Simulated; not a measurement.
The coordinates of a crystal:

```cif
data_structure
_symmetry_space_group_name_H-M 'P -6 m 2'
_symmetry_Int_Tables_number 187
_cell_length_a 3.2212
_cell_length_b 3.2212
_cell_length_c 16.4113
_cell_angle_alpha 90.000
_cell_angle_beta 90.000
_cell_angle_gamma 120.000
_cell_volume 147.47
loop_
_atom_site_label
_atom_site_type_symbol
_atom_site_symmetry_multiplicity
_atom_site_Wyckoff_symbol
_atom_site_fract_x
_atom_site_fract_y
_atom_site_fract_z
_atom_site_occupancy
W1 W 1 b 0.00000 0.00000 0.50000 1
Se1 Se 2 h 0.33333 0.66667 0.60040 1
```

Question: Characterise the structure given above.

Answer: The structure is one of WSe2. Counting shared atoms by their share gives 1 W, 2 Se, or 3 atoms. The polyhedra are WSe6 trigonal prisms; they share edges. Each W atom is coordinated by six Se in a trigonal prismatic arrangement at 2.48 Å. Each Se atom is coordinated by three W in a trigonal pyramidal arrangement at 2.48 Å. Some metal-metal contacts may not be counted. The contacts within bonding distance build WSe2 layers parallel to (001).

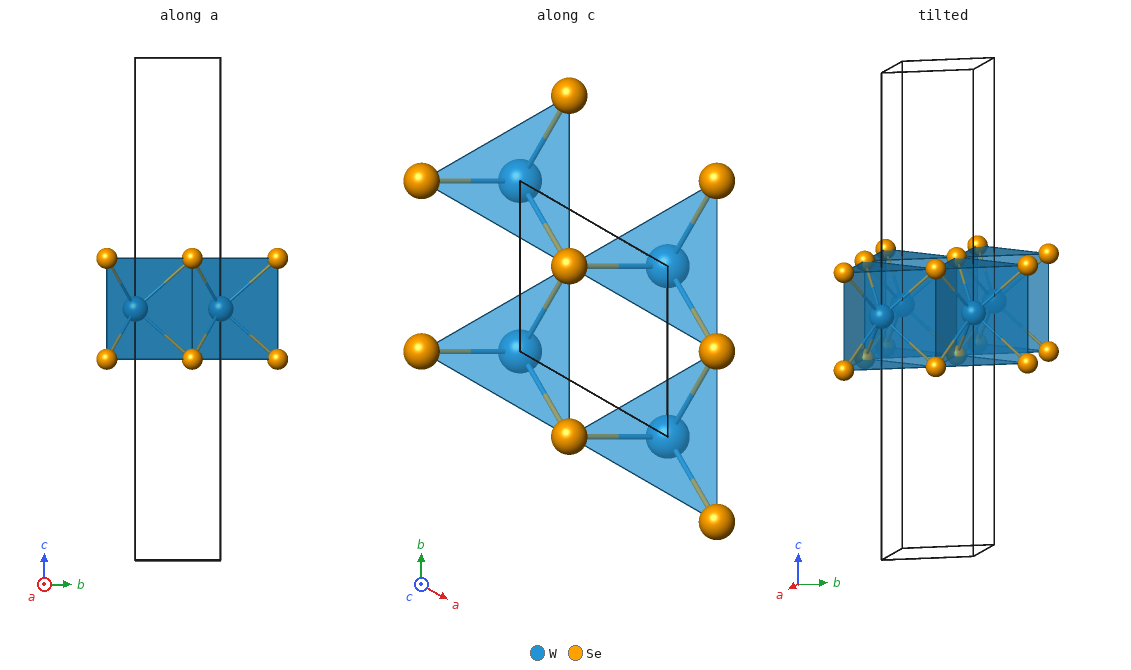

View along the a axis, along the c axis and slightly off an axis, drawn as a polyhedral model. One simulation cell is framed, with atoms on its boundary repeated. Some atoms of the next cells are drawn as well. Colours: tungsten blue, selenium orange.

The initial geometry was a structure listed in the Materials Project. The cell was then strained or its atoms displaced on purpose. The program was used for an electronic-structure calculation on it.

At this level of theory the run's own cell isn't at rest (forces up to 0.8 eV/Å), so its distances can differ from those at equilibrium, the more so the softer the solid.

Time and hardware: the PBEsol single point behind this (3 atoms in its input) needed 5.8 s of wall time on 2 threads of Arm Neoverse V2, with a peak memory of 0.43 GiB. The command was `dft run input.yaml --threads 2 --pin off --max-ram 5120MiB --backend cpu --events-out ev --progress --plain --runs-dir out`. The host was shared with other jobs. The program was a development build.
